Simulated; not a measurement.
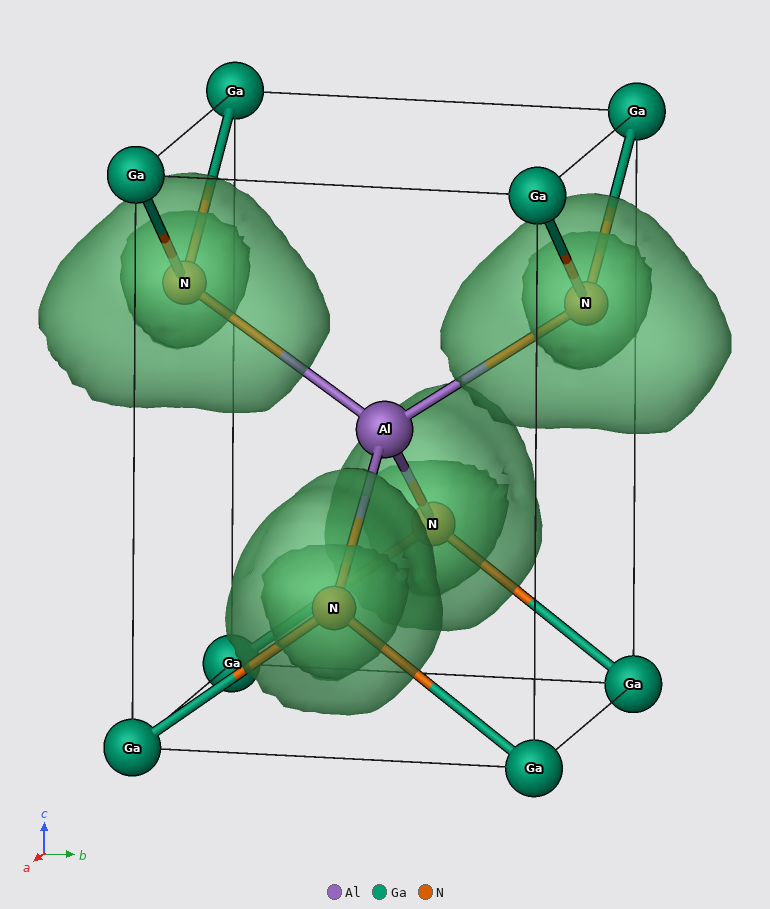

AlGaN$_{2}$. Isosurface of the ELF at 0.75 (green), seen at an oblique angle. Core shells and regions of very low density are left out. Sticks mark near contacts.

Space group Pm; a structure from a database of computed crystals, not necessarily the ambient phase; changed on purpose from its base cell (strain +0.0250 x Voigt [0, 0, 0, 1, 0, 0], atoms carried along); not relaxed (largest force 0.3 eV/Å); computed pressure about −5 GPa in this cell.

Computed with an electronic-structure code, DFT LDA, scalar-relativistic, plane waves, PAW.

Core electrons are frozen (PAW), and the valence fields are smoothed inside the atomic spheres.

Input file:

```
crystal:
  lattice:
    - [3.1408770487, 0.0, 0.0]
    - [0.0, 3.1408770487, 0.0392609631]
    - [0.0, 0.0552979743, 4.42383794]
  atoms:
    - { symbol: Al, position: [0.5, 0.5, 0.5] }
    - { symbol: Ga, position: [0.0, 0.0, 0.0] }
    - { symbol: "N", position: [0.5, 0.0, 0.73826481] }
    - { symbol: "N", position: [0.0, 0.5, 0.26173519] }
basis:
  ecutwfc: 420
kpoints:
  mp_grid: { grid: [8, 8, 6] }
hamiltonian:
  xc: lda
scf:
  occupations: { method: gaussian, width: 0.05 }
output:
  forces: true
  stress: true
  eigenvalues: true
  write_density: true
  write_potential: true
  elf: true
  volumetric_format: npy
```

Launched as:

```sh
dft run input.yaml --threads 1 --pin off --max-ram 2560MiB --backend cpu --events-out ev --progress --plain --runs-dir out
```

Below, planes, directions and counts refer to the conventional cell (a = 3.14 Å, b = 3.14 Å, c = 4.42 Å, α = 90.00°, β = 91.43°, γ = 90.00°).

Q: Describe the localisation domains.

A: The ELF exceeds this value in two regions on N in which the atom's valence shell and bonds are merged, counted in one cell of 4 atoms. Any copies at cell faces, edges or corners count once. Profiles from the grid: Al–N (1.87 Å): the ELF peaks at about 0.90 between the atoms, as expected for a polar covalent bond. Ga–N (1.93 Å): the ELF peaks at about 0.85 in the valence shell of N, 0.7 Å from its nucleus, and is about 0.50 at the midpoint.

Q: Does the calculation give a band gap?

A: It is gapped, with a Kohn–Sham gap of 2.8 eV at the computed k-points (the band edges may lie off the mesh, which would make the gap smaller).

The LDA single point behind this (4 atoms in its input) took 7.8 s (wall time) on one thread of virtual AMD Turin (Zen 5), with a peak memory of 0.43 GiB. The host was shared with other jobs. The program was a development build.
